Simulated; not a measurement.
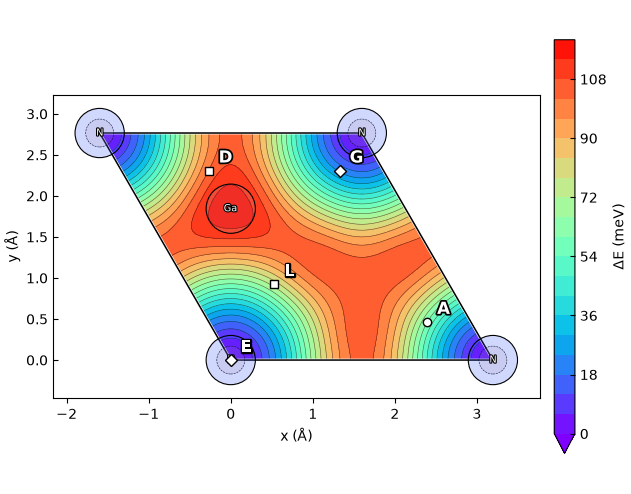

Cu on a GaN(111) slab cut from the F-43m phase, its upper half relaxed before the scan (16 atoms of substrate and one adsorbate in a 2 × 2 cell). Cu is moved over the surface cell at a fixed height above a rigid substrate; the origin of the map has the adsorbate above N9; the height is held at 2.50 Å. Places are given modulo a cell vector. The map is drawn in real space over the plane of the surface. Grid: 6 × 6 points; 10 points were computed and 26 follow by symmetry. Places are given in fractions of the 1 × 1 surface cell. Energies are in meV, from the lowest grid point. At a fixed height the lowest place need not be the adsorption site. Method: DFT PBE+D3(BJ), scalar-relativistic, plane waves, PAW. Settings: cutoff 420 eV, k-mesh 6×6×1, gaussian smearing 0.05 eV, spin-polarised.

In the figure: filled contours, labelled circles for the atoms of the top layer and small ones for the second layer, the outline of one cell of the plane, lettered points. Between grid points the surface is interpolated.

> Is L the lowest point of the computed grid?

No. L lies 75 meV above the lowest grid point, which is at the top site over a surface N atom, (0/6, 0/6) of the cell vectors.

> Rank the lettered points by energy, lowest first.

E (0 meV), G (23 meV), A (60 meV), L (75 meV), D (102 meV).

PAW datasets: the set soft_1.

Time and hardware: the run behind this (17 atoms in its input) took 23 min on 4 threads of Arm Neoverse V1. Launch command: `dft run input.yaml --threads 4 --pin off --max-ram 12288MiB --backend cpu --events-out ev --progress --plain --runs-dir out`. The host was shared with other jobs. The program was a development build.
